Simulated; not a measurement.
System: Co, space group P6_3/mmc (No. 194).

Structure:
```yaml
crystal:
  lattice:
    - [2.45645, 0.00000, 0.00000]
    - [-1.22823, 2.12735, 0.00000]
    - [0.00000, 0.00000, 3.96959]
  atoms:
    - { symbol: Co, position: [0.33333, 0.66667, 0.25000] }
    - { symbol: Co, position: [0.66667, 0.33333, 0.75000] }
```

How it was computed, with an electronic-structure code: energy, stress and cell of a relaxed crystal along a series of strains, atoms and what the cell freedom names relaxed within the symmetry; stress is positive in compression; plane waves with PAW datasets, Γ-centred k mesh; energies extrapolated to zero smearing. Level: PBEsol, collinear spin. The state reached is ferromagnetic.

wave cutoff 420 eV; k mesh 24×24×14; occupations Gaussian; smearing width 0.1 eV; strain kind uniaxial along c; cell freedom lengths a and b free, angles held.

What does the calculation give for the energy change and stress zz against strain? The strain takes the values −2, −1, 0, 1 %.

The energy rises on both sides of the starting structure, which is therefore the lowest of these points. The energy change is 5.40 meV/atom at strain −2 % and 1.39 meV/atom at 1 %; the lowest computed point is at strain 0 % (0.00 meV/atom), and no other minimum shows among the points. The stress zz falls from 8.58 GPa at strain −2 % to −4.08 GPa at 1 %, and changes sign near 0 %. The solid is metallic at every point.

```csv
strain (%),energy change (meV/atom),stress zz (GPa)
-2,5.40,8.58
-1,1.29,4.17
0,0.00,-0.05
1,1.39,-4.08
```

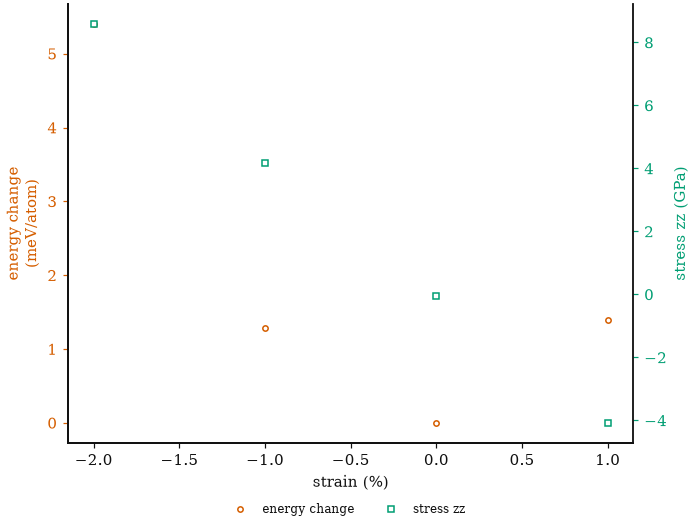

Wall time of the runs with 2 atoms in the input, where recorded: PBEsol single point, 31 s; PBEsol cell relaxation, 5.3 min. They ran on one thread of Arm Neoverse V2. Launch command: `dft run input.yaml --threads 1 --pin off --max-ram 2560MiB --backend cpu --events-out ev --progress --plain --runs-dir out`. Each time covers all that its run computed. The hosts were shared, so the times are rough. The program was a development build.
